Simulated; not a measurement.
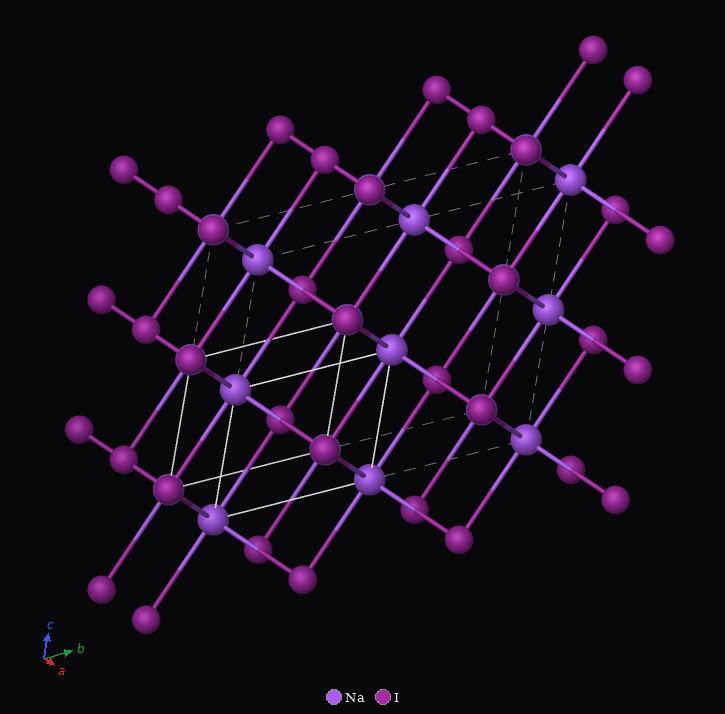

Shown here is a ball-and-stick view of the crystal, taken slightly off an axis. The drawing covers 1×2×2 cells, and the solid lines enclose one simulation cell. A few atoms beyond the faces are included.

Input
```yaml
crystal:
  lattice:
    - [0.0, 3.2296282834, 3.2296282834]
    - [3.2296282834, 0.0, 3.2296282834]
    - [3.2296282834, 3.2296282834, 0.0]
  atoms:
    - { symbol: Na, position: [0.0, 0.0, 0.0] }
    - { symbol: I, position: [0.5, 0.5, 0.5] }
kpoints:
  mp_grid: { grid: [4, 4, 4] }
hamiltonian:
  xc: hse06
scf:
  occupations: { method: fixed }
gw:
  n_empty_bands: 253
  ecut_chi: 140
  qp_bands: [v2, c2]
  qp_kpoints: band_edges
  screening: { model: contour_deformation }
```
Run as:
```sh
dft run input.yaml --threads 4 --pin off --max-ram 5529MiB --backend cpu --events-out ev --progress --plain --runs-dir out
```

Level of theory and settings: G0W0 on HSE06, plane waves, PAW, cutoff 420 eV, k-grid 4×4×4, no spin polarisation.

### What does the calculation say: metal or gapped?

An insulator with a GW gap of 6.15 eV on the k-mesh; by the Kohn–Sham levels that the GW step starts from, with a gap of 4.69 eV, direct.

Its origin is a structure as deposited in the Crystallography Open Database. Earlier steps of the study may have refined or changed the cell and positions. It was run through an electronic-structure code as a DFT input.

Run time: the run behind this (2 atoms in its input) took 98 s on 4 threads of Arm Neoverse N1, with a peak memory of 0.87 GiB. The host was shared with other jobs. The program was a development build.
